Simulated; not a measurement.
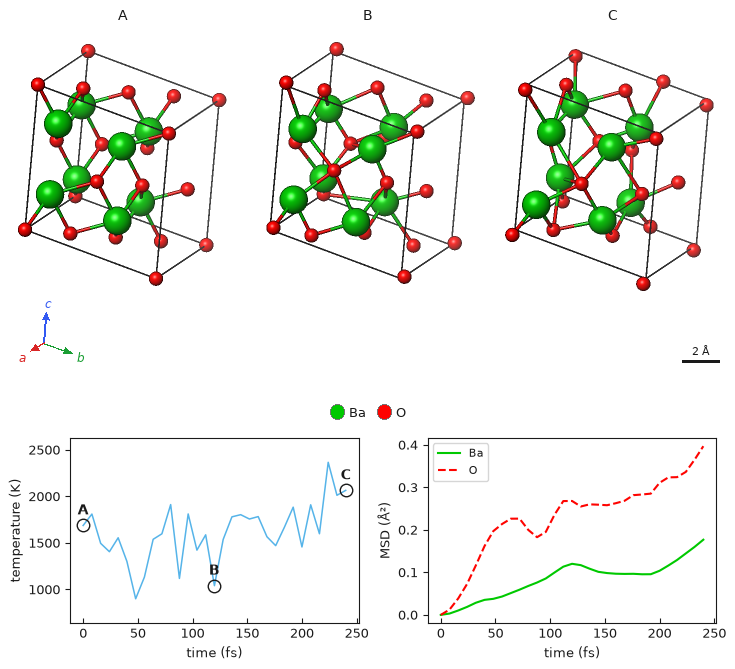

A Born-Oppenheimer molecular dynamics run of a 16-atom cell of BaO (set up in P4/nmm), 240 fs long. Frames (A at 0 fs, B at 120 fs, C at 240 fs) and the history of the run. A ball-and-stick model of the simulation cell, seen slightly off an axis. Bonds to atoms that aren't drawn are left out.

The calculation used DFT PBEsol, scalar-relativistic, plane waves, PAW. Set-up: plane-wave cutoff 420 eV; k-point mesh 2 × 2 × 2; Fermi-Dirac smearing 0.155 eV; volume 1.06 times that of the reference cell; Langevin thermostat (NVT); set temperature 1800 K; time step 8 fs; friction 0.05 per fs.

### Describe the run.

Over the second half the temperature averages 1731 K (spread ±292 K). The potential energy still changes at the end, so equilibrium isn't shown. The potential energy in the second half lies on average 129 meV per atom above the first frame. The mean pressure there is −1.4 GPa. Root-mean-square distances from the starting positions over the second half, with the common drift of all atoms taken out: O 0.54 Å, Ba 0.34 Å. Against the typical shortest distance between atoms in the first frame, about 2.7 Å these are large excursions, but over 240 fs one can't yet tell strong vibration from the start of diffusion. The time step of 8 fs is long for the fastest vibrations here (lightest element oxygen).

Cost: the PBEsol dynamics run behind this (16 atoms in its input) needed 58 s of wall time on 4 threads of Intel Xeon 6975P-C (Granite Rapids). The command was `dft run input.yaml --threads 4 --pin off --max-ram 5120MiB --backend cpu --events-out ev --progress --plain --runs-dir out`. The host was shared with other jobs. The program was a development build.
